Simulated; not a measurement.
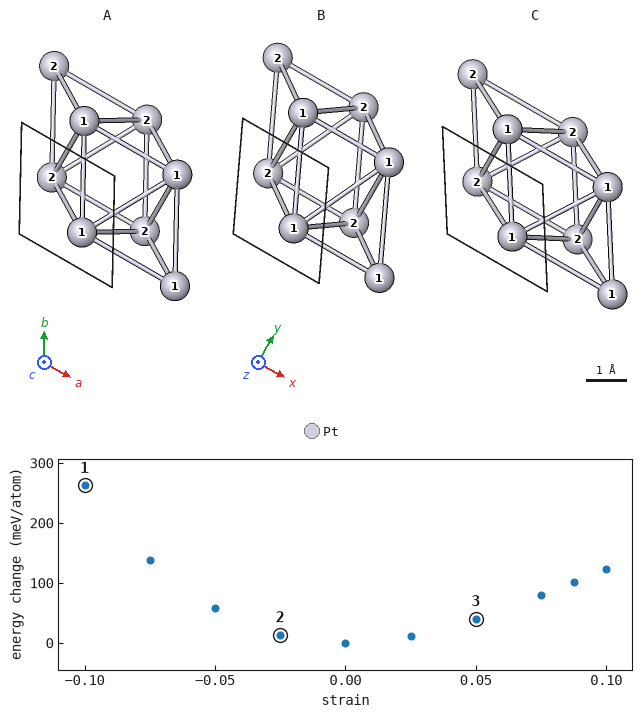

Crystalline Pt (P6_3/mmc): the cell is strained along x and oppositely along y, with the atoms kept at their fractional coordinates. x, y and z are the Cartesian axes of the input. The frames are shuffled; the numbered points of the plot belong to them. A ball-and-stick model of the cell of the calculation, repeated 2 × 2 × 1 with one cell outlined, seen along the c axis.

Method: DFT r2SCAN, scalar-relativistic, plane waves, PAW. Set-up: plane-wave cutoff 500 eV; k-point mesh 18 × 18 × 10; occupations gaussian; smearing width 0.15 eV; no spin polarisation. Energies (free energies at the smearing named) are counted from the cell as listed in its source, which wasn't relaxed.

### Which frame belongs to which numbered point?

Point 1 is frame B (the strain −0.10, 262.6 meV/atom); 2 is frame A (the strain −0.025, 13.8 meV/atom); 3 is frame C (the strain 0.05, 40.5 meV/atom). Of the computed points the lowest is at the strain 0.00, 0.0 meV/atom. At the ends of the scan the energy is 262.6 meV/atom (−0.10) and 123.5 meV/atom (0.10). The unrelaxed reference is under a pressure of −6.4 GPa. The distortion takes the space group from P6_3/mmc to Cmcm. At the strain −0.10 the cell of the drawing goes a 2.761 → 2.485 Å, b 2.761 → 2.909 Å, γ 120.0° → 115.3°.

Time and hardware: 10 of the runs behind this (r2SCAN single point; inputs of 2 atoms) took 29 to 87 s of wall time each (median 65 s), on one thread of Intel Xeon at 2.5 GHz (Skylake/Cascade Lake). Launch command: `dft run input.yaml --threads 1 --pin off --max-ram 2560MiB --backend cpu --events-out ev --progress --plain --runs-dir out`. The hosts were shared, so the times are rough. The program was a development build.
